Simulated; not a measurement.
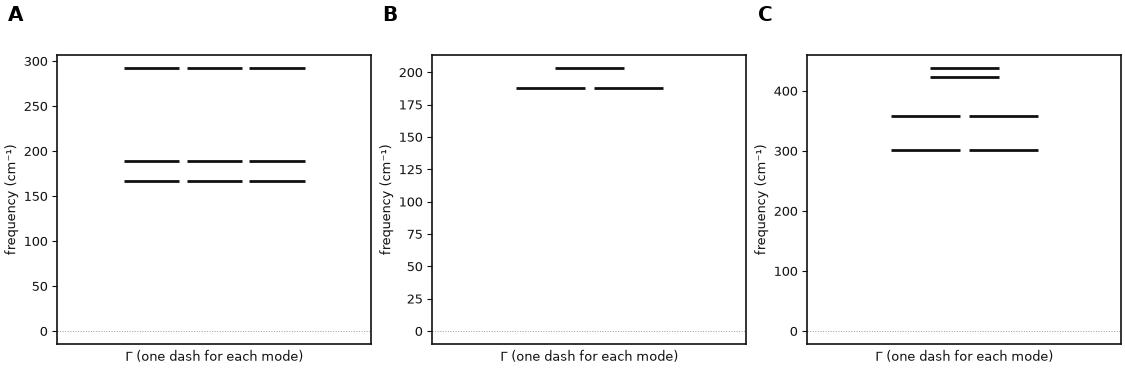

Each panel shows the zone-centre optical phonon frequencies (the three acoustic modes are left out) for one of these solids: Ni₃Ge, Pm-3m (No. 221), 10.8 Å³/atom; TiRh, P4/mmm (No. 123), 14.1 Å³/atom; WS₂, R3m (No. 160), 17.1 Å³/atom.

Calculation: harmonic phonon frequencies at the zone centre with atoms at rest in the given cell, without the long-range term of polar modes, the three translations left out, imaginary frequencies are negative; plane waves with PAW datasets, Γ-centred k mesh. Level: LDA, no spin polarisation.

### Match the panels to the solids.

A is Ni₃Ge (modes from 166.7 to 291.9 cm⁻¹); B is TiRh (modes from 187.9 to 203.0 cm⁻¹); C is WS₂ (modes from 301.0 to 437.5 cm⁻¹).

For Ni₃Ge, limits of the calculation: metal sensitive to the k mesh; no spin polarisation, a magnetic state may lie lower.

For TiRh, limits of the calculation: bands taken in; metal sensitive to the k mesh.

Timing: 3 timed runs behind this (LDA phonon) took 99 s to 13 min of wall time each, on 1 to 2 threads of Arm Neoverse V1 or Arm Neoverse V2. The hosts were shared with other jobs. The program was a development build.
